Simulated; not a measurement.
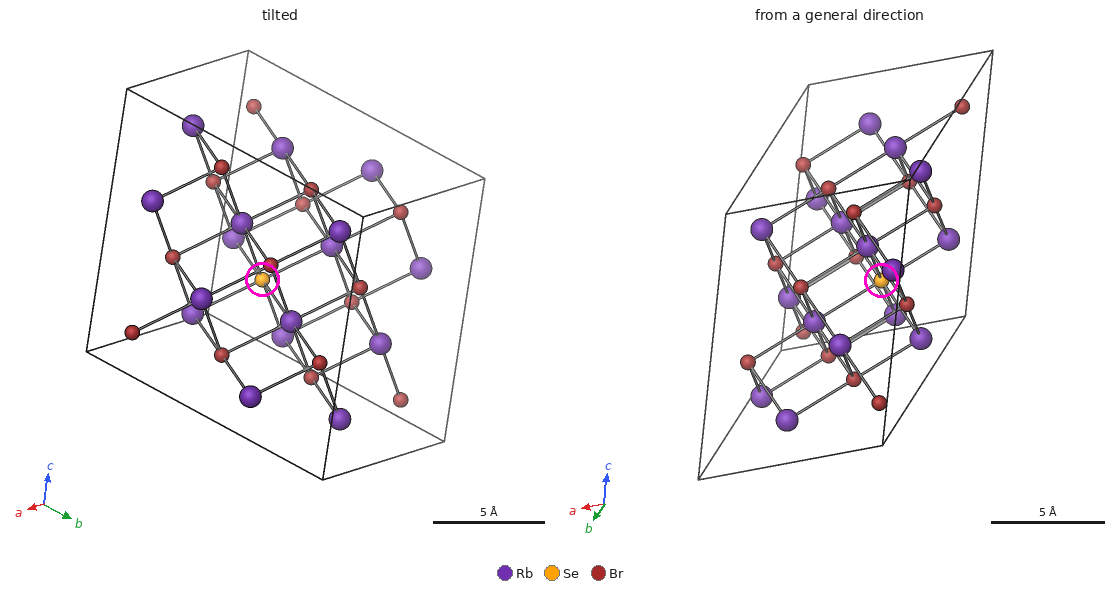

View slightly off an axis and from a general direction, drawn as a ball-and-stick model. The lines enclose the supercell; boundary atoms appear with their images. The host is RbBr, in a cell of 32 sites, and the cell is neutral. A ring marks the defect's site.

Q: Identify the point defect.

A: Selenium on a bromine site (a substitutional impurity). It is bonded to six Rb in an octahedral arrangement at about 3.5 Å.

The calculation used an electronic-structure code, DFT PBE, scalar-relativistic, plane waves, PAW, with a basis cut at 420 eV, k-grid 2×2×2, Gaussian smearing of 0.01 eV, collinear spins.

Q: Is there a net spin in the supercell?

A: Yes, a net moment of 1.0 μB per cell in this solution.

The atoms were relaxed in the host's cell with DFT PBE, scalar-relativistic, plane waves, PAW.

The PBE relaxation behind this (32 atoms in its input) took 58 s (wall time) on 4 threads of Arm Neoverse V2, with a peak memory of 3.9 GiB. The machine was shared, so the time is rough. The program was a development build.
